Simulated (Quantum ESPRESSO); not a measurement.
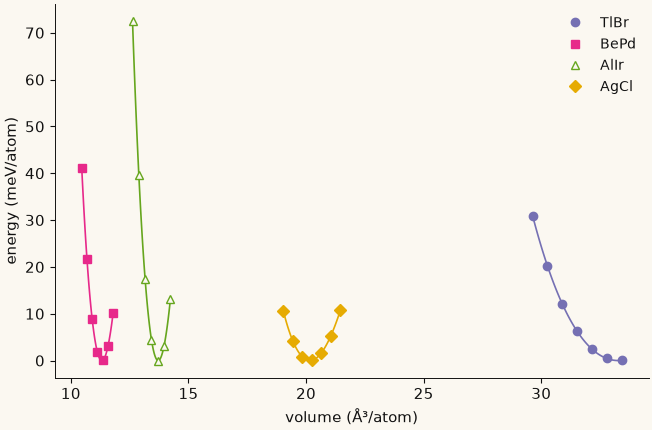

The plot gives the computed energy against volume, with one curve for each compound, for AgCl, AlIr, BePd and TlBr (all in space group Pm-3m (No. 221)).

Computed with Quantum ESPRESSO 7.5: plane-wave DFT, no spin polarisation; energies at scaled volumes of the given cell, shape and fractions fixed, counted from the fit's minimum, third-order Birch-Murnaghan fit. Level: PBE.

- occupations: Fermi–Dirac
- smearing width: 0.05 eV
- potentials: SSSP 1.3 efficiency PBE
- density cutoff: 5987 eV

Settings that differ: TlBr: wave cutoff 748 eV, k mesh 7×7×7; BePd: wave cutoff 816 eV, k mesh 9×9×9; AlIr: wave cutoff 748 eV, k mesh 9×9×9; AgCl: wave cutoff 816 eV, k mesh 8×8×8.

Q: Order the curves by fitted equilibrium volume, smallest first.

A: BePd 11.320, AlIr 13.713, AgCl 20.164, TlBr 33.268 Å³/atom.

Q: Order the curves by fitted bulk modulus, smallest first.

A: TlBr 19.6, AgCl 47.3, BePd 175.3, AlIr 229.1 GPa.

Limits of the calculation: spin-orbit coupling left out, heavy elements (TlBr).

Cost: 4 timed runs behind this (PBE equation of state; inputs of 2 atoms) took 74 s to 3.4 min of wall time each, on one thread of Arm Neoverse V1 or Arm Neoverse V2. Launch command: `OMP_NUM_THREADS=1 pw.x -in pw.in > pw.out`. The hosts were shared with other jobs, which can slow a run.
